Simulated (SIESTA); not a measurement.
## TiS$_{2}$: 7 runs along one coordinate

System: TiS$_{2}$ (P-3m1, 3 atoms in the cell).
Method: Kohn-Sham DFT of a periodic cell, PBE, PseudoDojo 0.4 standard, converted to PSML, no spin polarisation (SIESTA 5.4.2).

The 7 runs differ only in the geometry, by an even scaling of the cell at fixed fractional positions. The structure derives from an entry of the Crystallography Open Database.

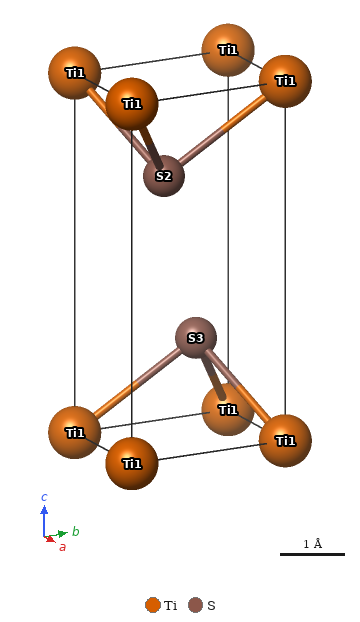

Figure 1. The structure of run 4 (ball-and-stick view of the cell of the calculation, seen slightly off an axis; atoms are numbered from 1 in the order of the input). An atom can appear more than once, as a periodic image.

## Input of run 4
```
SystemName                      TiS2
SystemLabel                     TiS2
NumberOfSpecies                 2
NumberOfAtoms                   3
%block ChemicalSpeciesLabel
  1  22 Ti
  2  16 S
%endblock ChemicalSpeciesLabel

LatticeConstant                 1.0 Ang
%block LatticeVectors
     3.4120000000     0.0000000000     0.0000000000
    -1.7060000000     2.9548786777     0.0000000000
     0.0000000000     0.0000000000     5.6950000000
%endblock LatticeVectors
AtomicCoordinatesFormat         Fractional
%block AtomicCoordinatesAndAtomicSpecies
     0.0000000000     0.0000000000     0.0000000000  1  Ti
     0.6666666667     0.3333333333     0.7500000000  2  S
     0.3333333333     0.6666666667     0.2500000000  2  S
%endblock AtomicCoordinatesAndAtomicSpecies

%block kgrid.MonkhorstPack
    9   0   0  0.0
    0   9   0  0.0
    0   0   5  0.0
%endblock kgrid.MonkhorstPack
XC.Functional                   GGA
XC.Authors                      PBE
PAO.BasisSize                   DZP
PAO.EnergyShift                 0.003 Ry
Mesh.Cutoff                     800 Ry
OccupationFunction              FD
ElectronicTemperature           0.05 eV
MaxSCFIterations                120
SCF.MustConverge                false
SCF.Mixer.Method                Pulay
SCF.Mixer.Weight                0.25
SCF.Mixer.History               8
SCF.DM.Tolerance                5.0e-05
SCF.H.Tolerance                 1.0e-03 eV
WriteForces                     true
Charge.Mulliken                 end
Charge.Hirshfeld                end
Charge.Voronoi                  end
SaveRho                         true
SaveElectrostaticPotential      true
%block PAO.Basis
  Ti 5
  n=3 0 2
    3.144 0.000
  n=4 0 2
    8.756 0.000
  n=3 1 2
    3.568 0.000
  n=4 1 1
    8.756
  n=3 2 2
    6.267 0.000
%endblock PAO.Basis
```

Command:
```bash
siesta < TiS2.fdf > TiS2.out 2>&1
```

Run 6 has the same physical settings and fractional positions; its lattice vectors (Å) are:
```
   3.456900    0.000000    0.000000
  -1.728450    2.993763    0.000000
   0.000000    0.000000    5.769943
```

## Results, with one run withheld

```tsv
run	volume per atom (Å³)	free energy per atom, from the lowest run given (meV)	pressure (GPa)
1	17.991	31.92	8.12
2	18.374	15.64	5.56
3	18.756	5.25	3.20
4	19.139	0.22	1.06
5	19.522	0.00	−0.84
6	19.905	?	?
7	20.287	12.31	−4.18
```

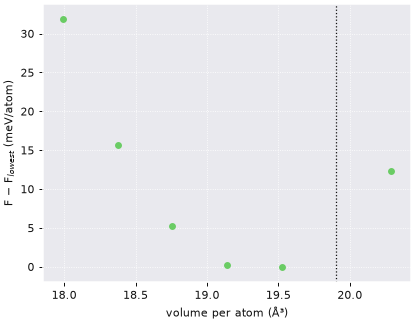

Figure 2. Free energy per atom of the runs given; the dotted line marks run 6.

Estimate the energy of run 6 from the others.

A cubic polynomial in V^(−2/3) (the Birch–Murnaghan form), fitted to the 6 runs given, misses them by at most 0.01 meV per atom. With x = V^(−2/3) − 0.14051 Å⁻², it reads F = 1.619 + 2392.1 x + 6.8357e+05 x² − 53562 x³ (meV per atom). At run 6 it gives 4.18 meV per atom, and the run itself gives 4.16. The slope of the fit gives a pressure −dF/dV of −2.61 GPa there, and the run prints −2.60 GPa. The fit has its minimum at 19.346 Å³ per atom, where V d²F/dV² gives 96.9 GPa. Cell shape and fractional positions are held, so this is the stiffness under even scaling; the relaxed bulk modulus wasn't computed and can be far lower in a crystal of layers, chains or molecules like this one.

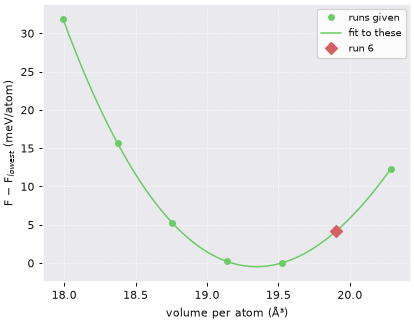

Figure 3. The fit and the withheld run.

## Some lines of the output (run 6)
```
[...]
outcell: Cell volume (Ang**3)        :     59.7139
stepf: Fermi-Dirac step function
siesta: Etot    =     -2214.028573
siesta: FreeEng =     -2214.028574
        iscf     Eharris(eV)        E_KS(eV)     FreeEng(eV)     dDmax    Ef(eV) dHmax(eV)
siesta: E_KS(eV) =            -2219.0235
siesta: E_KS - E_eggbox =     -2219.0235
siesta: Etot    =     -2219.023543
siesta: FreeEng =     -2219.029040
siesta:         Fermi =      -5.925637
siesta: Cell volume =         59.713942 Ang**3
    Orbital volume contribution        =           2.683312 eV
```

Notes: Points of doubt noted for this run: mulliken charges of long orbitals. With a small basis of atomic orbitals these values can differ much from converged plane-wave results.

Cost: 7 timed runs behind this (PBE single point; inputs of 3 atoms) needed 52 to 61 s of wall time each (median 55 s), on one thread of Arm Neoverse V1. The hosts were shared with other jobs, which can slow a run.
